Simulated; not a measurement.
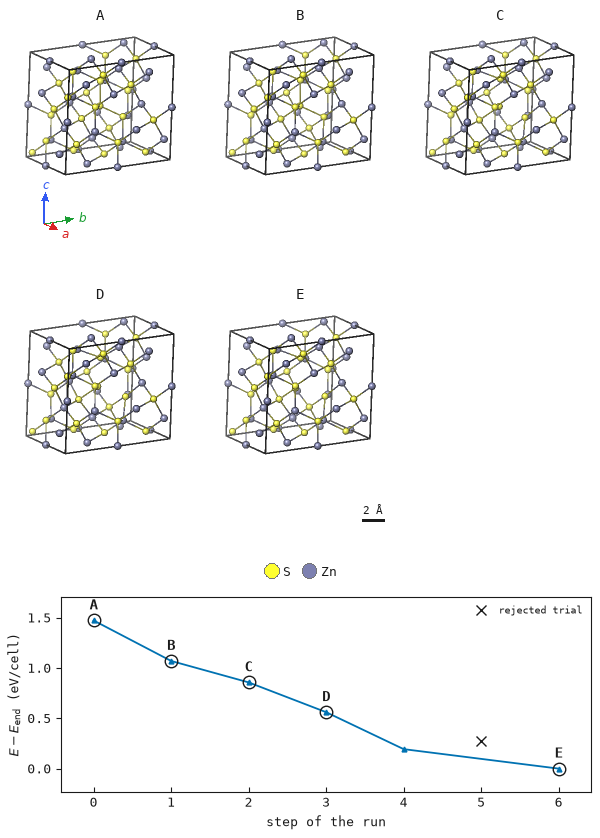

Frames of a relaxation of a defect cell of composition Zn23S25, marked on the history of the run. A ball-and-stick model of the cell of the calculation (origin shifted), seen slightly off an axis.

Case: S on a Zn site (b), charge +0, atoms relaxed at the host's cell.

These are results of an electronic-structure code, DFT PBE, scalar-relativistic, plane waves, PAW, not measurements. Set-up: plane-wave cutoff 420 eV; k-point mesh 2 × 2 × 2; occupations gaussian; smearing width 0.01 eV; mesh shifted by (0.5, 0.5, 0.5); no spin polarisation; atoms relaxed in a fixed cell; force threshold 0.025 eV/Å; at most 45 steps.

Question: Describe the path.

Answer: The run was cut off at its time limit before it had confirmed the relaxation, so the last structure need not be the relaxed one. After 5 accepted moves (6 points after the start) the energy has fallen by 1.473 eV per cell of the calculation. Largest force component: 1.4 eV/Å at the start, 0.42 eV/Å at the end. The line search rejected the trial step at point 5 of the run, counted from 0. The largest move is that of an S atom, 0.58 Å along [−1 −1 −1]. By element the largest moves are S 0.58 Å, Zn 0.13 Å. The cell doesn't change. Near-neighbour distances that change, for instance: S–S 2.356 → 2.814 Å, S–S 2.361 → 2.087 Å, S–Zn 2.356 → 2.308 Å, S–Zn 2.356 → 2.399 Å. Bond angles that change, for instance: S–Zn–S 109.6° → 99.9°, S–S–Zn 109.6° → 103.0°, Zn–S–Zn 109.3° → 115.1°. Cost: 6.7 min on 4 threads of Arm Neoverse V1, with other jobs on the host, peak memory 2.6 GiB. From step 0 to 1: S atoms move most (0.10 Å), energy −0.402 eV per cell of the calculation. From step 1 to 2: an S atom moves most (0.19 Å), energy −0.213 eV per cell of the calculation. From step 2 to 3: an S atom moves most (0.19 Å), energy −0.296 eV per cell of the calculation. From step 3 to 6: an S atom moves most (0.28 Å), energy −0.561 eV per cell of the calculation.
